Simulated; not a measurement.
Li₂Si₂O₅

```xyz
36
Lattice="-5.8270 0.0000 0.0000 0.0000 14.6717 0.0000 0.0000 0.0000 -4.7903" Properties=species:S:1:pos:R:3 pbc="T T T"
Li   -3.7997    6.4928   -2.3721
Li   -0.8862   13.8287   -2.3721
Li   -4.9408    0.8430   -2.3721
Li   -2.0273    8.1789   -2.3721
Li   -4.9408   13.8287   -4.7673
Li   -2.0273    6.4928   -4.7673
Li   -3.7997    8.1789   -4.7673
Li   -0.8862    0.8430   -4.7673
Si   -3.8221   12.5041   -2.3586
Si   -0.9086    5.1683   -2.3586
Si   -4.9184    9.5035   -2.3586
Si   -2.0049    2.1676   -2.3586
Si   -4.9184    5.1683   -4.7538
Si   -2.0049   12.5041   -4.7538
Si   -3.8221    2.1676   -4.7538
Si   -0.9086    9.5035   -4.7538
O    -4.8469   13.6299   -1.9055
O    -1.9333    6.2940   -1.9055
O    -3.8937    8.3777   -1.9055
O    -0.9802    1.0418   -1.9055
O    -3.8937    6.2940   -4.3006
O    -0.9802   13.6299   -4.3006
O    -4.8469    1.0418   -4.3006
O    -1.9333    8.3777   -4.3006
O    -5.2746    5.3236   -1.5763
O    -2.3611   12.6595   -1.5763
O    -3.4659    2.0122   -1.5763
O    -0.5524    9.3481   -1.5763
O    -3.4659   12.6595   -3.9715
O    -0.5524    5.3236   -3.9715
O    -5.2746    9.3481   -3.9715
O    -2.3611    2.0122   -3.9715
O    -4.3703   11.0038   -2.0756
O    -1.4568    3.6679   -2.0756
O    -4.3703    3.6679   -4.4708
O    -1.4568   11.0038   -4.4708
```

Space group Ccc2.

Theory: DFT PBEsol, scalar-relativistic, plane waves, PAW.

The density is the valence pseudo-density of a PAW calculation; it isn't the true density close to the nuclei.

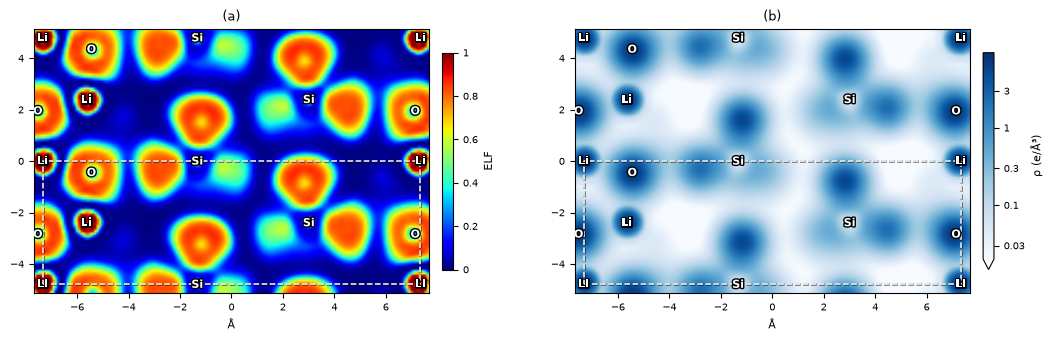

Figure 1. (a) ELF; (b) valence charge density (pseudo) on the (100) plane of the conventional cell.

**Read the bonding off the picture.**

The section cuts through Li, Si and O sites.
Atoms just off the plane (O, 0.3 Å away) can leave unmarked features too.
Li–O (1.94 Å): the density is about 0.39 e/Å³ at the midpoint; the ELF peaks at about 0.85 in the valence shell of O, 0.7 Å from its nucleus, and falls to about 0 next to Li; an ionic contact with no shared pair.
Between the atoms the lowest density in this plane is 0.007 e/Å³.
The ELF also peaks beside O, away from the bonds: lone-pair regions.
The features right at Li lie inside the PAW spheres, where the map follows smoothed inner orbitals and isn't to be read closely.

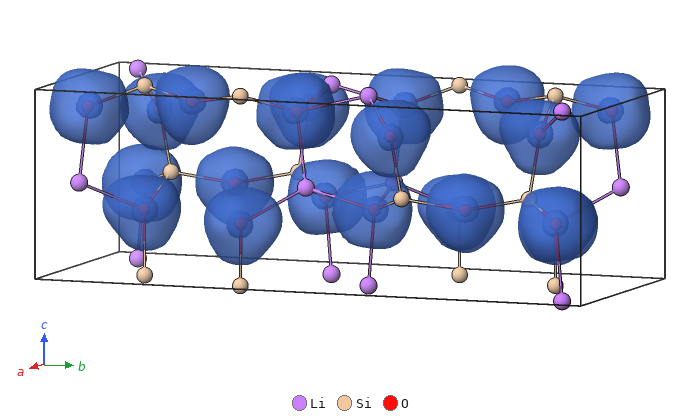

Figure 2. Isosurface of the ELF at 0.65 (blue), seen slightly off an axis. Core shells and regions of very low density are left out. Sticks mark near contacts.

**Identify the bonds, lone pairs and shells in this picture.**

At this value the surface marks out 20 regions on O in which the atom's valence shell and bonds are merged, counted in one cell of 36 atoms. Regions shared between cells count once. Along the contacts the grid gives the following. Si–O (1.59 Å): the ELF peaks at about 0.85 between the atoms, as expected for a polar covalent bond. Li–O (1.93 Å): the ELF peaks at about 0.85 in the valence shell of O, 0.7 Å from its nucleus, and falls to about 0.05 next to Li: a closed-shell, largely ionic contact.

**Does the calculation give a band gap?**

It is gapped, with a Kohn–Sham gap of 5.2 eV at the computed k-points (the band edges may lie off the mesh, which would make the gap smaller).

Cost: a run of the PBEsol cell relaxation behind this (18 atoms in its input) took 75 s of wall time on 8 threads of Arm Neoverse V1. Launch command: `dft run input.yaml --threads 8 --pin off --max-ram 22528MiB --backend cpu --events-out ev --progress --plain --runs-dir out`. The host was shared, so the time is rough. The program was a development build.
